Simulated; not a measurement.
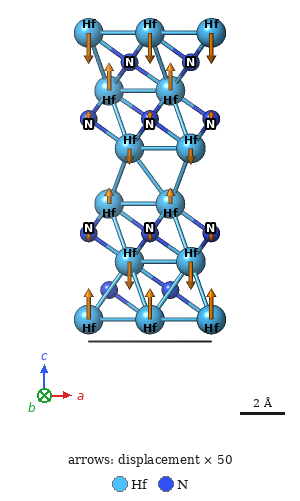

A relaxation of a slab of composition Hf3N2 (cut from the R-3m phase). The starting structure is drawn; orange arrows show the displacements, magnified 50 times.

Style: ball-and-stick. Shown: the 2 × 2 repeat of the cell, outlined in the plane, without the vacuum, along the b axis.

The slab is the (0 0 1) face of Hf3N2.

The calculation used DFT PBE, scalar-relativistic, plane waves, PAW. Set-up: plane-wave cutoff 420 eV; k-point mesh 12 × 12 × 1; occupations gaussian; smearing width 0.1 eV; no spin polarisation; dipole correction; atoms relaxed in a fixed cell; force threshold 0.02 eV/Å; at most 60 steps.

> What happened in the run?

The largest moves relative to the layer's centre, 0.029 Å, are those of Hf atoms. By element the largest moves are Hf 0.029 Å, N 0.008 Å. The cell stays as it was. Near-neighbour distances that change, for instance: Hf–Hf 3.225 → 3.181 Å, Hf–Hf 3.225 → 3.259 Å, Hf–Hf 3.140 → 3.116 Å, Hf–N 2.296 → 2.277 Å. The energy falls by 32.1 meV per cell of the calculation in 2 accepted moves (3 points after the start). Largest force component: 0.56 eV/Å at the start, 0.009 eV/Å at the end. The line search rejected the trial step at point 1 of the run, counted from 0. The run took 3.3 min on 2 threads of Arm Neoverse V1, with other jobs on the host, peak memory 0.81 GiB.
